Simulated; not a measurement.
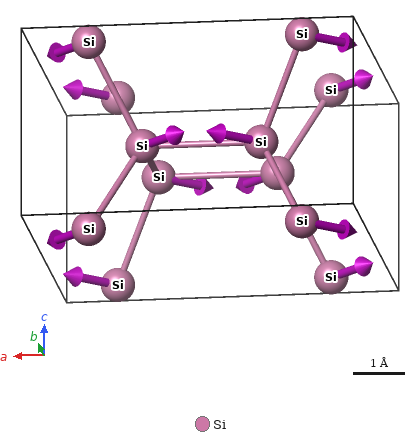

One vibrational mode of a crystal of Si at the zone centre. The purple arrows give the relative displacements of the atoms. A ball-and-stick model of the conventional cell (2 times the calculation's cell), seen from a free direction. Lengths and directions refer to the drawn axes.

These are results of DFT LDA, scalar-relativistic, plane waves, PAW, not measurements. (plane-wave cutoff 420 eV; k-point mesh 10 × 10 × 10; occupations gaussian; smearing width 0.03 eV; no spin polarisation)

Frequencies are those without the non-analytic (LO–TO) term.

### What mode is this, and where does it lie in the spectrum?

This is the B₁g mode at 416 cm⁻¹, optical level 5 of 7, counted from below, Raman-active by symmetry. Atoms of one kind move against one another, with no net shift of their sublattice.

A run of the LDA phonon calculation behind this took 3.3 min on 2 threads of Intel Xeon at 2.5 GHz (Skylake/Cascade Lake), with a peak memory of 0.64 GiB. The host was shared, so the time is rough. The program was a development build.
